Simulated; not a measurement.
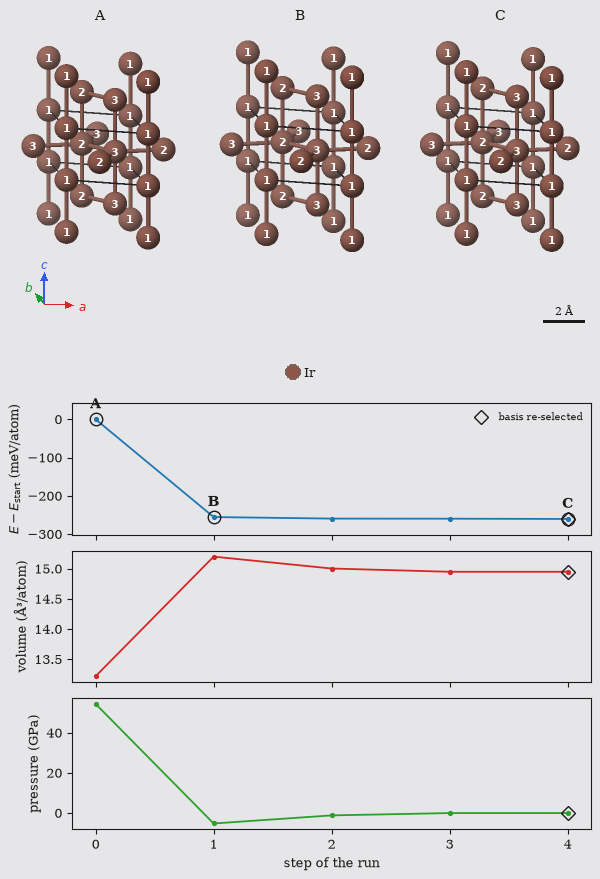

Frames of a relaxation of a crystal of Ir (a generated structure, set up in P6/mmm) (coarse preliminary run), marked on the history of the run. Style: ball-and-stick. Shown: the cell of the calculation, slightly off an axis.

Case: Ti → Ir on all its sites, cell and atoms relaxed.

Method: DFT PBE, scalar-relativistic, plane waves, PAW. Settings: plane-wave cutoff 420 eV; k-point mesh 6 × 6 × 8; occupations gaussian; smearing width 0.1 eV; no spin polarisation; cell and atoms relaxed; force threshold 0.05 eV/Å; at most 60 steps.

What happens along the run?

After 3 accepted moves (4 points after the start) the energy has fallen by 260 meV per atom. All forces vanish by symmetry, so only the cell relaxes. The pressure goes from 54.39 to −0.02 GPa. At 1 point the geometry stayed and the basis and grid were re-selected for the new cell (energy shift of 0.7 meV per atom at most each time). No atom moves by more than 0.005 Å relative to the cell. Cell: a = b 4.199 → 4.380 Å (+4.3 %), c 2.597 → 2.700 Å (+4.0 %). Volume +13.1 %. Some distances before and after: Ir1–Ir2 2.750 → 2.866 Å, Ir2–Ir3 2.424 → 2.529 Å, Ir1–Ir1 2.597 → 2.700 Å. The space group stays P6/mmm (No. 191). Energy changes below include the shifts from bases selected anew. From step 0 to 1: volume +15.0 %, energy −255 meV per atom. From step 1 to 4: volume −1.6 %, energy −5.0 meV per atom.

```json
{"step": "0", "E − E(0), meV/atom": "0.00", "pressure, GPa": "54.39", "volume, Å³/atom": "13.220", "note": ""}
{"step": "1", "E − E(0), meV/atom": "-255.25", "pressure, GPa": "-5.21", "volume, Å³/atom": "15.201", "note": ""}
{"step": "2", "E − E(0), meV/atom": "-259.32", "pressure, GPa": "-1.17", "volume, Å³/atom": "15.004", "note": ""}
{"step": "3", "E − E(0), meV/atom": "-259.55", "pressure, GPa": "-0.01", "volume, Å³/atom": "14.950", "note": ""}
{"step": "4", "E − E(0), meV/atom": "-260.25", "pressure, GPa": "-0.02", "volume, Å³/atom": "14.950", "note": "same geometry, new basis"}
```

Cost: the PBE cell relaxation behind this (3 atoms in its input) took 10 s of wall time on one thread of Intel Xeon Platinum 8375C (Ice Lake), with a peak memory of 0.41 GiB. Command: `dft run input.yaml --threads 1 --pin off --max-ram 2560MiB --backend cpu --events-out ev --progress --plain --runs-dir out`. The host was shared, and the program was a development build.
